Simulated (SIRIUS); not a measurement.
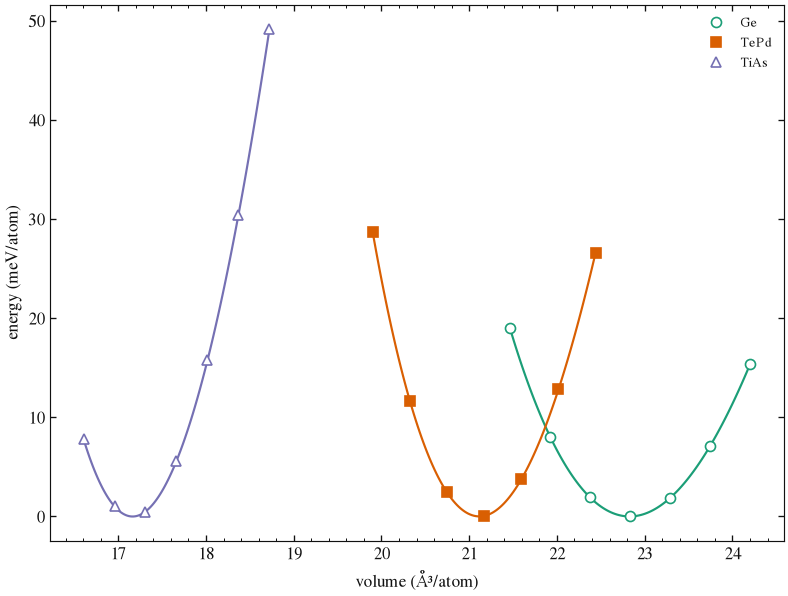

The plot gives the computed energy against volume, with one curve for each compound, for Ge, TePd and TiAs (all in space group P6_3/mmc (No. 194)).

Calculation (SIRIUS 7.12.0): plane-wave DFT, no spin polarisation; energies at scaled volumes of the given cell, shape and fractions fixed, counted from the fit's minimum, third-order Birch-Murnaghan fit. Level: PBEsol.

```
       setting                          value
   occupations                    Fermi–Dirac
smearing width                        0.05 eV
    potentials  dojo sr pbesol 0.4.1 standard
```

Settings that differ: Ge: density cutoff 4310 eV, wave cutoff 1080 eV, k mesh 8×8×4; TePd: density cutoff 4510 eV, wave cutoff 1130 eV, k mesh 7×7×5; TiAs: density cutoff 4610 eV, wave cutoff 1150 eV, k mesh 8×8×5.

> Order the curves by fitted equilibrium volume, smallest first.

TiAs 17.163, TePd 21.116, Ge 22.828 Å³/atom.

> Order the curves by fitted bulk modulus, smallest first.

Ge 66.5, TePd 116.2, TiAs 129.6 GPa.

Keep in mind: the atomic fractions, and in a volume scan the shape, are frozen while scaling, which makes layered, chain and framework solids too stiff.

Timing: 3 timed runs behind this (PBEsol equation of state; inputs of 4 atoms) took 4 to 25 min of wall time each, on 4 threads of various AMD EPYC and Intel Xeon processors. The hosts were shared with other jobs.
